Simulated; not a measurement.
# Run report: Sr8Ti8O23 (charge +2), nudged elastic band (part 1 of 4)

System: Sr8Ti8O23 (defect cell, 39 atoms in the cell, total charge +2).
Method: DFT PBE, scalar-relativistic, plane waves, PAW, no spin polarisation.

The structure derives from a Materials Project entry. It belongs to a series of runs on one base structure; here: climbing-image band for the jump of O by 2.50 A.

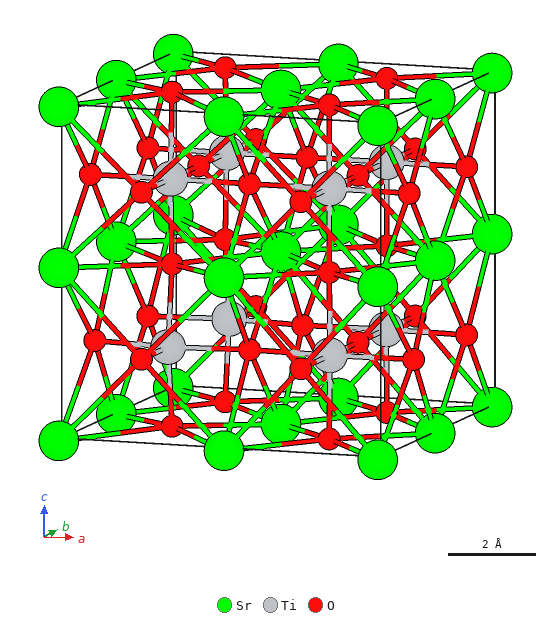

**Figure 1.** The starting structure (ball-and-stick view of the cell of the calculation, seen slightly off an axis).

Summary:

| quantity | value |
| --- | --- |
| outcome | converged |
| highest image above the start | 0.403 eV |
| highest image above the end | 0.403 eV |
| electrons treated | 312 |
| hardware | 8 threads of AMD EPYC (Zen 3), 189 GiB of memory available, shared host |
| wall time | 34 min (CPU time 2.5 h) |
| peak memory | 5 GiB |

Remarks:

Whether the highest image is a saddle point, and of what order, was not checked.

Input:
```yaml
crystal:
  lattice:
    - [0.0, 7.8728452585, 0.0]
    - [0.0, 0.0, 7.8728452585]
    - [7.8728452585, 0.0, 0.0]
  atoms:
    - { symbol: Sr, position: [0.5089917412, 0.0, -0.0089917412] }
    - { symbol: Sr, position: [0.5082234614, 0.5, -0.0082234614] }
    - { symbol: Sr, position: [-0.0089917412, 0.0, -0.0089917412] }
    - { symbol: Sr, position: [-0.0082234614, 0.5, -0.0082234614] }
    - { symbol: Sr, position: [0.5089917412, 0.0, 0.5089917412] }
    - { symbol: Sr, position: [0.5082234614, 0.5, 0.5082234614] }
    - { symbol: Sr, position: [-0.0089917412, 0.0, 0.5089917412] }
    - { symbol: Sr, position: [-0.0082234614, 0.5, 0.5082234614] }
    - { symbol: Ti, position: [0.25, 0.232606655, 0.25] }
    - { symbol: Ti, position: [0.25, 0.767393345, 0.25] }
    - { symbol: Ti, position: [0.75, 0.2540100797, 0.25] }
    - { symbol: Ti, position: [0.75, 0.7459899203, 0.25] }
    - { symbol: Ti, position: [0.25, 0.2540100797, 0.75] }
    - { symbol: Ti, position: [0.25, 0.7459899203, 0.75] }
    - { symbol: Ti, position: [0.75, 0.2498332477, 0.75] }
    - { symbol: Ti, position: [0.75, 0.7501667523, 0.75] }
    - { symbol: O, position: [0.0072273855, 0.2681818584, 0.25] }
    - { symbol: O, position: [0.0072273855, 0.7318181416, 0.25] }
    - { symbol: O, position: [0.4927726145, 0.2681818584, 0.25] }
    - { symbol: O, position: [0.4927726145, 0.7318181416, 0.25] }
    - { symbol: O, position: [0.0005529856, 0.2484295207, 0.75] }
    - { symbol: O, position: [0.0005529856, 0.7515704793, 0.75] }
    - { symbol: O, position: [0.4994470144, 0.2484295207, 0.75] }
    - { symbol: O, position: [0.4994470144, 0.7515704793, 0.75] }
    - { symbol: O, position: [0.25, 0.0, 0.25] }
    - { symbol: O, position: [0.75, 0.5, 0.25] }
    - { symbol: O, position: [0.75, 0.0, 0.25] }
    - { symbol: O, position: [0.25, 0.5, 0.75] }
    - { symbol: O, position: [0.25, 0.0, 0.75] }
    - { symbol: O, position: [0.75, 0.5, 0.75] }
    - { symbol: O, position: [0.75, 0.0, 0.75] }
    - { symbol: O, position: [0.25, 0.2681818584, 0.4927726145] }
    - { symbol: O, position: [0.25, 0.7318181416, 0.4927726145] }
    - { symbol: O, position: [0.75, 0.2484295207, 0.4994470144] }
    - { symbol: O, position: [0.75, 0.7515704793, 0.4994470144] }
    - { symbol: O, position: [0.25, 0.2681818584, 0.0072273855] }
    - { symbol: O, position: [0.25, 0.7318181416, 0.0072273855] }
    - { symbol: O, position: [0.75, 0.2484295207, 0.0005529856] }
    - { symbol: O, position: [0.75, 0.7515704793, 0.0005529856] }
total_charge: 2
basis:
  ecutwfc: 420
  xc_grid: 2
kpoints:
  mp_grid: { grid: [2, 2, 2], shift: [0.5, 0.5, 0.5] }
hamiltonian:
  xc: pbe
scf:
  occupations: { method: gaussian, width: 0.02 }
output:
  forces: true
neb:
  images: 5
  f_tol: 0.05
  max_iterations: 70
  order_check: false
  final_atoms:
    - { symbol: Sr, position: [0.5, -0.0089917222, -0.0089917222] }
    - { symbol: Sr, position: [0.5, 0.5089917222, -0.0089917222] }
    - { symbol: Sr, position: [0.0, -0.0082233133, -0.0082233133] }
    - { symbol: Sr, position: [0.0, 0.5082233133, -0.0082233133] }
    - { symbol: Sr, position: [0.5, -0.0089917222, 0.5089917222] }
    - { symbol: Sr, position: [0.5, 0.5089917222, 0.5089917222] }
    - { symbol: Sr, position: [0.0, -0.0082233133, 0.5082233133] }
    - { symbol: Sr, position: [0.0, 0.5082233133, 0.5082233133] }
    - { symbol: Ti, position: [0.2673933618, 0.25, 0.25] }
    - { symbol: Ti, position: [0.2459899264, 0.75, 0.25] }
    - { symbol: Ti, position: [0.7326066382, 0.25, 0.25] }
    - { symbol: Ti, position: [0.7540100736, 0.75, 0.25] }
    - { symbol: Ti, position: [0.2459899264, 0.25, 0.75] }
    - { symbol: Ti, position: [0.2501667327, 0.75, 0.75] }
    - { symbol: Ti, position: [0.7540100736, 0.25, 0.75] }
    - { symbol: Ti, position: [0.7498332673, 0.75, 0.75] }
    - { symbol: O, position: [0.231818129, 0.4927725885, 0.25] }
    - { symbol: O, position: [0.0, 0.75, 0.25] }
    - { symbol: O, position: [0.5, 0.25, 0.25] }
    - { symbol: O, position: [0.5, 0.75, 0.25] }
    - { symbol: O, position: [0.0, 0.25, 0.75] }
    - { symbol: O, position: [0.0, 0.75, 0.75] }
    - { symbol: O, position: [0.5, 0.25, 0.75] }
    - { symbol: O, position: [0.5, 0.75, 0.75] }
    - { symbol: O, position: [0.231818129, 0.0072274115, 0.25] }
    - { symbol: O, position: [0.768181871, 0.4927725885, 0.25] }
    - { symbol: O, position: [0.768181871, 0.0072274115, 0.25] }
    - { symbol: O, position: [0.251570494, 0.4994469906, 0.75] }
    - { symbol: O, position: [0.251570494, 0.0005530094, 0.75] }
    - { symbol: O, position: [0.748429506, 0.4994469906, 0.75] }
    - { symbol: O, position: [0.748429506, 0.0005530094, 0.75] }
    - { symbol: O, position: [0.231818129, 0.25, 0.4927725885] }
    - { symbol: O, position: [0.251570494, 0.75, 0.4994469906] }
    - { symbol: O, position: [0.768181871, 0.25, 0.4927725885] }
    - { symbol: O, position: [0.748429506, 0.75, 0.4994469906] }
    - { symbol: O, position: [0.231818129, 0.25, 0.0072274115] }
    - { symbol: O, position: [0.251570494, 0.75, 0.0005530094] }
    - { symbol: O, position: [0.768181871, 0.25, 0.0072274115] }
    - { symbol: O, position: [0.748429506, 0.75, 0.0005530094] }
```

Launched with:
```bash
dft run input.yaml --threads 8 --pin off --max-ram 20480MiB --backend cpu --events-out ev --progress --plain --runs-dir out
```

What the program printed:
```
Warning: neb: disabling space-group detection — the band's intermediate images generally break the endpoint symmetry, so no spatial operation reduces the k-mesh or symmetrises the density, except that a semilocal band can use its path's symmetry ahead of convergence; time reversal is kept, so that k and −k are solved as one point where they differ and the mesh holds both, and exact exchange and, on two spinor components, a DFT+U term hold to it where the run has them: on two components no moment then forms, and a state that bears one, which a typed moment (crystal.atoms[].spin; refused beside efield: under a hybrid functional) reaches, can lie lower, under hf by electronvolts; crystal.symmetry.detect: false (a key that needs symmetry detection or time reversal refuses this as the deck is read) with time_reversal: false beside it drops time reversal too
Engine: dft, x86_64-unknown-linux-gnu
Pseudopotentials: kind: paw
Pseudopotential: Sr, paw, valence charge 10, recommended cutoff 420 eV (normal), Sr.paw
Pseudopotential: Ti, paw, valence charge 12, recommended cutoff 420 eV (normal), Ti.paw
Pseudopotential: O, paw, valence charge 6, recommended cutoff 420 eV (normal), O.paw
Functional definition: PBE
  parameter kappa = 0.804
  parameter beta = 0.06672455060314922
  exchange = pbe_x(kappa = kappa, mu = beta*pi^2/3)
  correlation = pbe_c(beta = beta)
parallel-image band execution: 5 concurrent image workers
NEB image 0
Crystal: 39 atoms, lattice volume = 487.972 Å³
Basis set: ecut = 420 eV, 9627 PW (Γ), exchange–correlation on 108×108×108 points (8 copies of the dense FFT grid, shifted against one another)
Bands: 195, of which v1, the nominal top of the filled ones, is band 156 counted from 1 (155 counted from 0)
Symmetry: 1 space group operations
k-points: 4 of 8 (time reversal used)
Non-local potential: Sr, projectors of the file, l = 0: 3, l = 1: 2, l = 2: 2
Non-local potential: Ti, projectors of the file, l = 0: 3, l = 1: 2, l = 2: 3, l = 3: 1
Non-local potential: O, projectors of the file, l = 0: 2, l = 1: 2, l = 2: 1
PAW form: soft (Blöchl's): semilocal exchange-correlation on the pseudo side does not see the compensation charge
PAW one-centre angular grid: Sr, 110 points (default); XC on 64 Gauss nodes
PAW one-centre angular grid: Ti, 590 points (default); XC on 64 Gauss nodes
PAW one-centre angular grid: O, 110 points (default); XC on 64 Gauss nodes
Initial density: superposition of atomic densities (neutral atoms scaled as one to the charged cell's electrons: chi_scale 0, normalization atom), corrected by the library's trained network
Initial wavefunctions: pseudopotential atomic-orbital guess
Functional: x = pbe(κ = 0.804, μ = 0.2195149727645171), c = pbe(β = 0.06672455060314922)
SCF iter   1: F=—  HF=-61489.397482 eV  |F-HF|=—  |Δ(HF+E_count)|=         —  Δρ=1.14e-2  dr2=7.13e-1  ethr=1.77e-3  ⟨swp⟩=6.8  Hψ=3405  notcnv=0  defer=16
preconditioner: auto → Resta (q_TF=auto, 2.532 Å⁻¹)  ε∞=5.7  [insulator: Δε(μ)=2.427 eV  Ē_g=11.755 eV  σ=0.020 eV  W_gap=1.00  n_scr=146 (ndim 8)  ℏωp=25.6 eV  f_vac=0.001  D(μ)=0.00/eV (n_scr^D=0)  ε∞_Penn≈5.7]
SCF iter   2: F=—  HF=-61489.242960 eV  |F-HF|=—  |Δ(HF+E_count)|=   1.55e-1  Δρ=4.27e-3  dr2=1.80e-1  ethr=2.28e-4  ⟨swp⟩=2.0  Hψ=1136  notcnv=0  defer=132
SCF iter   3: F=—  HF=-61489.212294 eV  |F-HF|=—  |Δ(HF+E_count)|=   3.07e-2  Δρ=1.46e-3  dr2=3.20e-2  ethr=5.76e-5  ⟨swp⟩=2.0  Hψ=1004  notcnv=0  defer=132
SCF iter   4: F=—  HF=-61489.209923 eV  |F-HF|=—  |Δ(HF+E_count)|=   2.37e-3  Δρ=5.41e-4  dr2=2.74e-3  ethr=1.02e-5  ⟨swp⟩=2.0  Hψ=1264  notcnv=0  defer=132
SCF iter   5: F=—  HF=-61489.210762 eV  |F-HF|=—  |Δ(HF+E_count)|=   8.39e-4  Δρ=1.49e-4  dr2=1.18e-4  ethr=8.77e-7  ⟨swp⟩=2.0  Hψ=1240  notcnv=0  defer=132
SCF iter   6: F=—  HF=-61489.210840 eV  |F-HF|=—  |Δ(HF+E_count)|=   7.78e-5  Δρ=5.54e-5  dr2=1.69e-5  ethr=3.79e-8  ⟨swp⟩=2.0  Hψ=1260  notcnv=0  defer=132
SCF iter   7: F=—  HF=-61489.209157 eV  |F-HF|=—  |Δ(HF+E_count)|=   1.68e-3  Δρ=2.84e-5  dr2=2.99e-6  ethr=5.41e-9  ⟨swp⟩=2.0  Hψ=1404  notcnv=0  defer=132
SCF iter   8: F=—  HF=-61489.209158 eV  |F-HF|=—  |Δ(HF+E_count)|=   9.14e-7  Δρ=6.63e-6  dr2=2.49e-7  ethr=9.58e-10  ⟨swp⟩=2.0  Hψ=1240  notcnv=0  defer=132
SCF iter   9: F=-61489.209158 eV  HF=-61489.209158 eV  |F-HF|=9.52e-9  |Δ(HF+E_count)|=   7.45e-8  Δρ=2.90e-6  dr2=2.62e-8  ethr=3.21e-11  ⟨swp⟩=5.0  Hψ=2420  notcnv=0
SCF 1 converged in 9 iterations: F = -61489.209158 eV  dr2 = 2.62e-8
  greatest PAW one-centre occupation: 0.999 electrons in one spin orbital (limit 2), on the Ti atom at site 15 (counted from 0), in its partial waves of l = 0
NSCF: frozen V_eff on 4 k-points
NEB image 6
SCF iter   1: F=—  HF=-61489.403206 eV  |F-HF|=—  |Δ(HF+E_count)|=         —  Δρ=1.14e-2  dr2=7.06e-1  ethr=1.77e-3  ⟨swp⟩=7.0  Hψ=3414  notcnv=0  defer=16
SCF iter   2: F=—  HF=-61489.243381 eV  |F-HF|=—  |Δ(HF+E_count)|=   1.60e-1  Δρ=4.29e-3  dr2=1.81e-1  ethr=2.26e-4  ⟨swp⟩=2.0  Hψ=1136  notcnv=0  defer=132
SCF iter   3: F=—  HF=-61489.212092 eV  |F-HF|=—  |Δ(HF+E_count)|=   3.13e-2  Δρ=1.43e-3  dr2=3.08e-2  ethr=5.80e-5  ⟨swp⟩=2.0  Hψ=1004  notcnv=0  defer=132
SCF iter   4: F=—  HF=-61489.209947 eV  |F-HF|=—  |Δ(HF+E_count)|=   2.14e-3  Δρ=5.26e-4  dr2=2.64e-3  ethr=9.88e-6  ⟨swp⟩=2.0  Hψ=1264  notcnv=0  defer=132
SCF iter   5: F=—  HF=-61489.210767 eV  |F-HF|=—  |Δ(HF+E_count)|=   8.20e-4  Δρ=1.44e-4  dr2=1.12e-4  ethr=8.45e-7  ⟨swp⟩=2.0  Hψ=1240  notcnv=0  defer=132
SCF iter   6: F=—  HF=-61489.210881 eV  |F-HF|=—  |Δ(HF+E_count)|=   1.14e-4  Δρ=5.26e-5  dr2=1.48e-5  ethr=3.60e-8  ⟨swp⟩=2.0  Hψ=1260  notcnv=0  defer=132
SCF iter   7: F=—  HF=-61489.209157 eV  |F-HF|=—  |Δ(HF+E_count)|=   1.72e-3  Δρ=2.82e-5  dr2=3.04e-6  ethr=4.76e-9  ⟨swp⟩=2.0  Hψ=1404  notcnv=0  defer=132
SCF iter   8: F=—  HF=-61489.209158 eV  |F-HF|=—  |Δ(HF+E_count)|=   8.54e-7  Δρ=7.08e-6  dr2=2.44e-7  ethr=9.73e-10  ⟨swp⟩=2.0  Hψ=1240  notcnv=0  defer=132
SCF iter   9: F=-61489.209158 eV  HF=-61489.209158 eV  |F-HF|=1.27e-8  |Δ(HF+E_count)|=   7.09e-8  Δρ=3.06e-6  dr2=2.94e-8  ethr=3.21e-11  ⟨swp⟩=5.0  Hψ=2420  notcnv=0
SCF 2 converged in 9 iterations: F = -61489.209158 eV  dr2 = 2.94e-8
[... from here on the iterations of each SCF are left out, up to the last one ...]
NSCF: frozen V_eff on 4 k-points
NEB end point (image 0): max|allowed force component| = 1.173e-2 eV/Å (the criterion of neb.relax_end_points is 1.000e-2)
NEB end point (image 6): max|allowed force component| = 1.172e-2 eV/Å (the criterion of neb.relax_end_points is 1.000e-2)
NEB image 1
preconditioner: auto → Resta (q_TF=auto, 2.532 Å⁻¹)  ε∞=5.7  [insulator: Δε(μ)=2.319 eV  Ē_g=11.782 eV  σ=0.020 eV  W_gap=1.00  n_scr=146 (ndim 8)  ℏωp=25.6 eV  f_vac=0.001  D(μ)=0.00/eV (n_scr^D=0)  ε∞_Penn≈5.7]
SCF 3 converged in 9 iterations: F = -61488.663100 eV  dr2 = 2.38e-8
NEB image 2
preconditioner: auto → Resta (q_TF=auto, 2.532 Å⁻¹)  ε∞=5.7  [insulator: Δε(μ)=2.244 eV  Ē_g=11.821 eV  σ=0.020 eV  W_gap=1.00  n_scr=146 (ndim 8)  ℏωp=25.6 eV  f_vac=0.001  D(μ)=0.00/eV (n_scr^D=0)  ε∞_Penn≈5.7]
SCF 4 converged in 9 iterations: F = -61487.563295 eV  dr2 = 1.87e-8
NEB image 3
preconditioner: auto → Resta (q_TF=auto, 2.532 Å⁻¹)  ε∞=5.7  [insulator: Δε(μ)=2.212 eV  Ē_g=11.836 eV  σ=0.020 eV  W_gap=1.00  n_scr=146 (ndim 8)  ℏωp=25.6 eV  f_vac=0.001  D(μ)=0.00/eV (n_scr^D=0)  ε∞_Penn≈5.7]
SCF 5 converged in 9 iterations: F = -61486.972707 eV  dr2 = 2.04e-8
NEB image 4
SCF 6 converged in 9 iterations: F = -61487.563294 eV  dr2 = 1.95e-8
NEB image 5
preconditioner: auto → Resta (q_TF=auto, 2.532 Å⁻¹)  ε∞=5.7  [insulator: Δε(μ)=2.319 eV  Ē_g=11.781 eV  σ=0.020 eV  W_gap=1.00  n_scr=146 (ndim 8)  ℏωp=25.6 eV  f_vac=0.001  D(μ)=0.00/eV (n_scr^D=0)  ε∞_Penn≈5.7]
SCF 7 converged in 9 iterations: F = -61488.663099 eV  dr2 = 2.23e-8
NEB iter   1: max|band force component| = 7.625e0 eV/Å  barrier→ = 2.2365 eV  barrier← = 2.2365 eV  Δτ_max = 0.1810 Å  (63 SCF iters)
NEB image 1
Initial density: handed on by an earlier stage of this run
Initial wavefunctions: those handed on with the density
preconditioner: auto → Resta (q_TF=auto, 2.532 Å⁻¹)  ε∞=5.7  [insulator: Δε(μ)=2.161 eV  Ē_g=11.855 eV  σ=0.020 eV  W_gap=1.00  n_scr=146 (ndim 8)  ℏωp=25.6 eV  f_vac=0.011  D(μ)=0.00/eV (n_scr^D=0)  ε∞_Penn≈5.7]
SCF 8 converged in 12 iterations: F = -61488.872479 eV  dr2 = 1.25e-8
NEB image 2
preconditioner: auto → Resta (q_TF=auto, 2.532 Å⁻¹)  ε∞=5.6  [insulator: Δε(μ)=1.980 eV  Ē_g=11.909 eV  σ=0.020 eV  W_gap=1.00  n_scr=146 (ndim 8)  ℏωp=25.6 eV  f_vac=0.014  D(μ)=0.00/eV (n_scr^D=0)  ε∞_Penn≈5.6]
SCF 9 converged in 12 iterations: F = -61488.312062 eV  dr2 = 2.68e-8
NEB image 3
preconditioner: auto → Resta (q_TF=auto, 2.532 Å⁻¹)  ε∞=5.6  [insulator: Δε(μ)=1.927 eV  Ē_g=11.934 eV  σ=0.020 eV  W_gap=1.00  n_scr=146 (ndim 8)  ℏωp=25.6 eV  f_vac=0.015  D(μ)=0.00/eV (n_scr^D=0)  ε∞_Penn≈5.6]
SCF 10 converged in 12 iterations: F = -61488.011701 eV  dr2 = 9.38e-8
NEB image 4
SCF 11 converged in 12 iterations: F = -61488.312062 eV  dr2 = 2.68e-8
NEB image 5
SCF 12 converged in 12 iterations: F = -61488.872480 eV  dr2 = 1.25e-8
NEB iter   2: max|band force component| = 2.501e0 eV/Å  barrier→ = 1.1975 eV  barrier← = 1.1975 eV  Δτ_max = 0.1158 Å  (60 SCF iters)
[... from here on the SCF iterations and repeated set-up lines of each step are left out, up to the last step ...]
NEB image 1
SCF 13 converged in 12 iterations: F = -61489.072947 eV  dr2 = 7.45e-9
NEB image 2
SCF 14 converged in 12 iterations: F = -61488.782242 eV  dr2 = 1.76e-8
NEB image 3
SCF 15 converged in 12 iterations: F = -61488.633277 eV  dr2 = 4.27e-8
NEB image 4
SCF 16 converged in 12 iterations: F = -61488.782242 eV  dr2 = 1.77e-8
NEB image 5
SCF 17 converged in 12 iterations: F = -61489.072948 eV  dr2 = 7.43e-9
NEB iter   3: max|band force component| = 1.120e0 eV/Å  barrier→ = 0.5759 eV  barrier← = 0.5759 eV  Δτ_max = 0.0398 Å  (60 SCF iters)
NEB image 1
SCF 18 converged in 10 iterations: F = -61489.104445 eV  dr2 = 1.40e-8
NEB image 2
SCF 19 converged in 10 iterations: F = -61488.858226 eV  dr2 = 2.15e-8
NEB image 3
SCF 20 converged in 10 iterations: F = -61488.734392 eV  dr2 = 3.49e-8
NEB image 4
SCF 21 converged in 10 iterations: F = -61488.858226 eV  dr2 = 2.15e-8
NEB image 5
SCF 22 converged in 10 iterations: F = -61489.104445 eV  dr2 = 1.40e-8
NEB iter   4: max|band force component| = 4.121e-1 eV/Å  barrier→ = 0.4748 eV  barrier← = 0.4748 eV  CI = image 3  Δτ_max = 0.0296 Å  (50 SCF iters)
NEB image 1
SCF 23 converged in 9 iterations: F = -61489.119163 eV  dr2 = 6.68e-8
NEB image 2
SCF 24 converged in 10 iterations: F = -61488.885541 eV  dr2 = 1.78e-8
NEB image 3
SCF 25 converged in 10 iterations: F = -61488.767127 eV  dr2 = 2.64e-8
NEB image 4
SCF 26 converged in 10 iterations: F = -61488.885541 eV  dr2 = 1.78e-8
NEB image 5
SCF 27 converged in 9 iterations: F = -61489.119163 eV  dr2 = 6.62e-8
NEB iter   5: max|band force component| = 1.401e-1 eV/Å  barrier→ = 0.4420 eV  barrier← = 0.4420 eV  CI = image 3  Δτ_max = 0.0167 Å  (48 SCF iters)
NEB image 1
SCF 28 converged in 8 iterations: F = -61489.126982 eV  dr2 = 6.44e-8
NEB image 2
SCF 29 converged in 9 iterations: F = -61488.895174 eV  dr2 = 1.44e-8
NEB image 3
SCF 30 converged in 9 iterations: F = -61488.775920 eV  dr2 = 1.88e-8
NEB image 4
SCF 31 converged in 9 iterations: F = -61488.895174 eV  dr2 = 1.44e-8
NEB image 5
SCF 32 converged in 8 iterations: F = -61489.126982 eV  dr2 = 6.55e-8
NEB iter   6: max|band force component| = 1.387e-1 eV/Å  barrier→ = 0.4332 eV  barrier← = 0.4332 eV  CI = image 3  Δτ_max = 0.0208 Å  (43 SCF iters)
NEB image 1
SCF 33 converged in 9 iterations: F = -61489.133028 eV  dr2 = 1.41e-8
NEB image 2
SCF 34 converged in 9 iterations: F = -61488.902539 eV  dr2 = 1.65e-8
NEB image 3
SCF 35 converged in 9 iterations: F = -61488.781820 eV  dr2 = 1.79e-8
NEB image 4
SCF 36 converged in 9 iterations: F = -61488.902539 eV  dr2 = 1.65e-8
NEB image 5
SCF 37 converged in 9 iterations: F = -61489.133028 eV  dr2 = 1.41e-8
NEB iter   7: max|band force component| = 1.498e-1 eV/Å  barrier→ = 0.4273 eV  barrier← = 0.4273 eV  CI = image 3  Δτ_max = 0.0104 Å  (45 SCF iters)
NEB image 1
SCF 38 converged in 8 iterations: F = -61489.136645 eV  dr2 = 4.58e-8
NEB image 2
SCF 39 converged in 8 iterations: F = -61488.906586 eV  dr2 = 5.86e-8
NEB image 3
SCF 40 converged in 8 iterations: F = -61488.785464 eV  dr2 = 4.98e-8
NEB image 4
SCF 41 converged in 8 iterations: F = -61488.906586 eV  dr2 = 5.85e-8
NEB image 5
SCF 42 converged in 8 iterations: F = -61489.136645 eV  dr2 = 4.58e-8
NEB iter   8: max|band force component| = 1.305e-1 eV/Å  barrier→ = 0.4237 eV  barrier← = 0.4237 eV  CI = image 3  Δτ_max = 0.0104 Å  (40 SCF iters)
NEB image 1
SCF 43 converged in 8 iterations: F = -61489.140773 eV  dr2 = 5.58e-8
NEB image 2
SCF 44 converged in 8 iterations: F = -61488.912119 eV  dr2 = 6.84e-8
NEB image 3
SCF 45 converged in 7 iterations: F = -61488.789982 eV  dr2 = 9.97e-8
NEB image 4
SCF 46 converged in 8 iterations: F = -61488.912119 eV  dr2 = 6.85e-8
NEB image 5
SCF 47 converged in 8 iterations: F = -61489.140773 eV  dr2 = 5.56e-8
NEB iter   9: max|band force component| = 1.860e-1 eV/Å  barrier→ = 0.4192 eV  barrier← = 0.4192 eV  CI = image 3  Δτ_max = 0.0104 Å  (39 SCF iters)
NEB image 1
SCF 48 converged in 8 iterations: F = -61489.146830 eV  dr2 = 9.25e-8
NEB image 2
SCF 49 converged in 8 iterations: F = -61488.918493 eV  dr2 = 5.00e-8
NEB image 3
SCF 50 converged in 7 iterations: F = -61488.794313 eV  dr2 = 8.62e-8
NEB image 4
SCF 51 converged in 8 iterations: F = -61488.918493 eV  dr2 = 5.00e-8
NEB image 5
SCF 52 converged in 8 iterations: F = -61489.146830 eV  dr2 = 9.26e-8
NEB iter  10: max|band force component| = 1.379e-1 eV/Å  barrier→ = 0.4148 eV  barrier← = 0.4148 eV  CI = image 3  Δτ_max = 0.0207 Å  (39 SCF iters)
NEB image 1
SCF 53 converged in 9 iterations: F = -61489.157405 eV  dr2 = 3.19e-8
NEB image 2
SCF 54 converged in 9 iterations: F = -61488.927993 eV  dr2 = 2.28e-8
NEB image 3
SCF 55 converged in 8 iterations: F = -61488.801681 eV  dr2 = 6.94e-8
```
